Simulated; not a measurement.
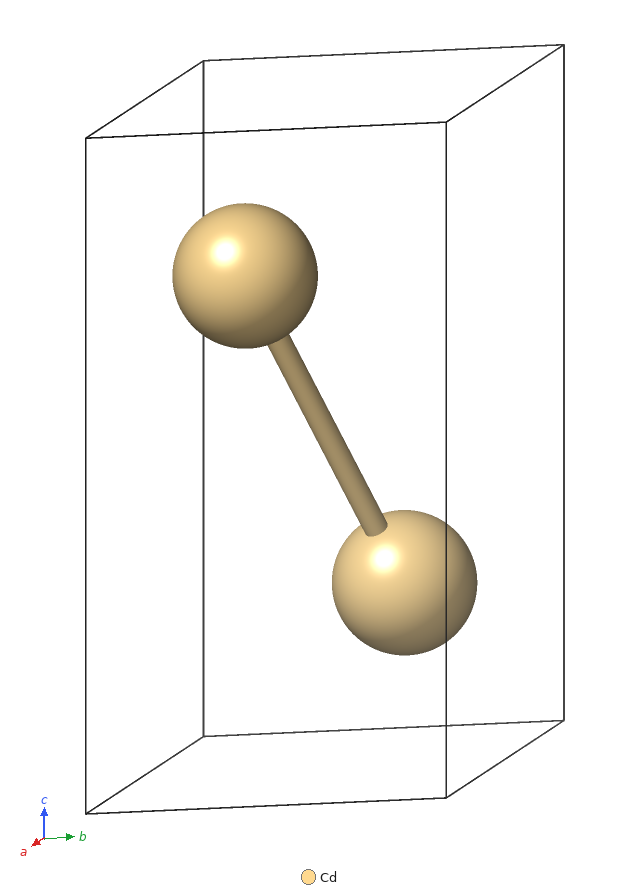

Drawn in the ball-and-stick manner and seen slightly off an axis. One conventional unit cell is outlined, and atoms on its boundary appear in each equivalent place.

Bonds shown: Cd–Cd up to 3.36 Å (cut-off distances).

Q: How many atoms count towards one cell?

A: 2 (cadmium), counting shared atoms by their share.

Q: Which of the Bravais lattices applies?

A: Primitive hexagonal.

Q: What is the name of this structure type?

A: Hexagonal close-packed (Mg type).

The model was built from a structure as deposited in the Crystallography Open Database. The cell was then strained or its atoms displaced on purpose. It went into a calculation with the program.

Run time: the run behind this (2 atoms in its input) took 5.2 s of wall time on one thread of Arm Neoverse V2, with a peak memory of 0.38 GiB. The host was shared, so the time is rough. The program was a development build.
